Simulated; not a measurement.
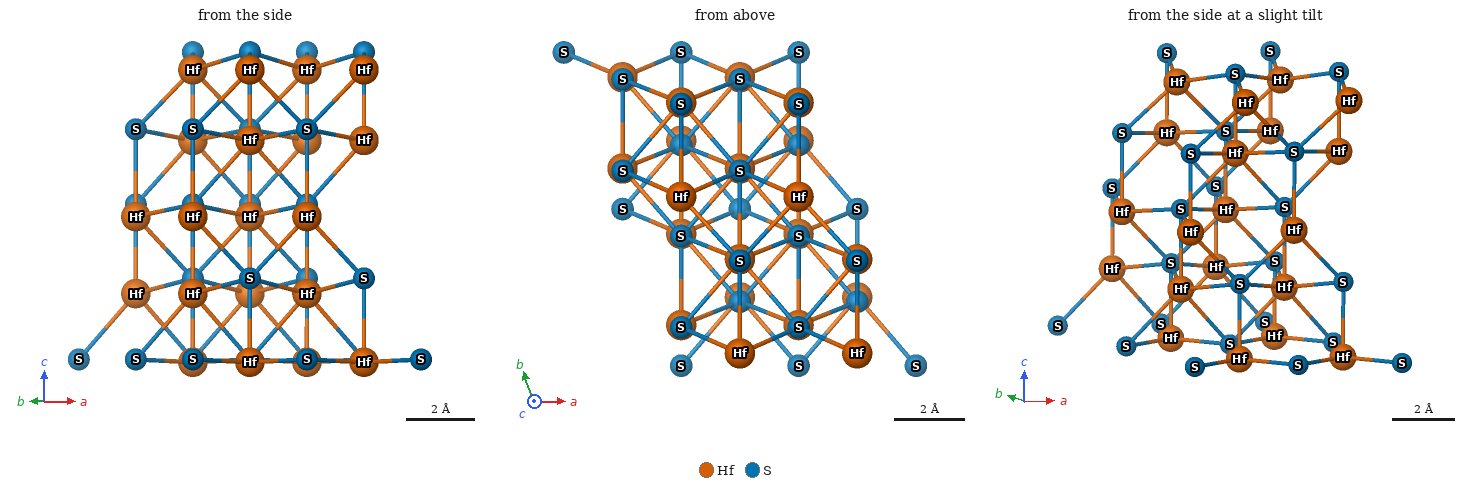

A ball-and-stick picture of a periodic slab, seen from the side, from above and from the side at a slight tilt. The surface normal points up in side views; the vacuum is left out. 2×2 cells are drawn in the plane, with atoms at the edges repeated.

The cell holds 5 Hf, 5 S. The slab was cut from bulk HfS (P-6m2).

> What is its extent along the surface normal?

About 9 Å from the lowest to the highest atom.

> Give the Miller indices of the face.

(1 0 1).

The numbers come from an electronic-structure code, DFT PBE, scalar-relativistic, plane waves, PAW, using an energy cutoff of 420 eV, an 11×8×1 sampling of the Brillouin zone, Gaussian smearing of 0.1 eV, no spin polarisation.

> State the work functions.

3.48 eV at the top and 3.08 eV at the bottom.

Source of the structure: a structure based on an entry of the Materials Project, from which, or from its relaxed cell, a slab was cut. The atoms were relaxed in a fixed cell with DFT PBE, scalar-relativistic, plane waves, PAW.

The PBE relaxation behind this (10 atoms in its input) took 30 min of wall time on one thread of Intel Xeon at 2.7 GHz, with a peak memory of 1.3 GiB. Launch command: `dft run input.yaml --threads 1 --pin off --max-ram 2560MiB --backend cpu --events-out ev --progress --plain --runs-dir out`. The host was shared, and the program was a development build.
